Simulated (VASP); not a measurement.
System: Mg3ZnO4.

```
Mg Zn O
1.0
     3.02388    0.00000    0.00000
     0.00000    3.02388    0.00000
     0.00000    0.00000    8.54467
Mg Zn O
3 1 4
Cartesian
  1.5119 1.5119 6.4126
  0.0000 0.0000 4.2723
  1.5119 1.5119 2.1321
  0.0000 0.0000 0.0000
  0.0000 0.0000 2.1603
  1.5119 1.5119 0.0000
  0.0000 0.0000 6.3844
  1.5119 1.5119 4.2723
```

Space group P4/mmm; a structure from a database of computed crystals, not necessarily the ambient phase.

Method: VASP 6.6.1, Kohn-Sham DFT of a periodic cell, PBE, VASP PAW PBE potentials, recommended.

What can the converged valence pseudo-density and electron localisation function tell about the bonding?

Mg–O (2.11 Å): ρ at the midpoint is about 0.3 e/Å³; the ELF peaks at about 0.85 in the valence shell of O, 0.6 Å from its nucleus, and falls to about 0.25 next to Mg: an ionic contact with no shared pair.
Zn–O (2.16 Å): the density is about 0.4 e/Å³ at the midpoint; the ELF peaks at about 0.80 in the valence shell of O, 0.6 Å from its nucleus, and is about 0.20 at the midpoint; no shared electron pair shows on this line.

Does the calculation make it a metal, or give it a gap?

It is gapped, with a Kohn–Sham gap of 2.4 eV on the k-point mesh (the band edges may lie off the mesh, which would make the gap smaller).

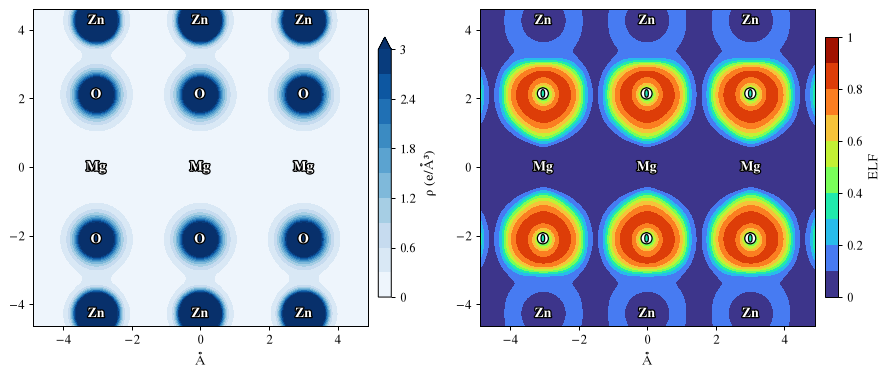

Computed valence pseudo-density and electron localisation function on the (100) plane of the conventional cell, in this order. 

The density is the valence pseudo-density of a PAW calculation; it isn't the true density close to the nuclei.

The PBE single point behind this (8 atoms in its input) took 61 s of wall time on one MPI rank of Intel Xeon 6975P-C (Granite Rapids). Launch command: `mpirun -np 1 vasp_std > vasp.out`. The host was shared, so the time is rough.
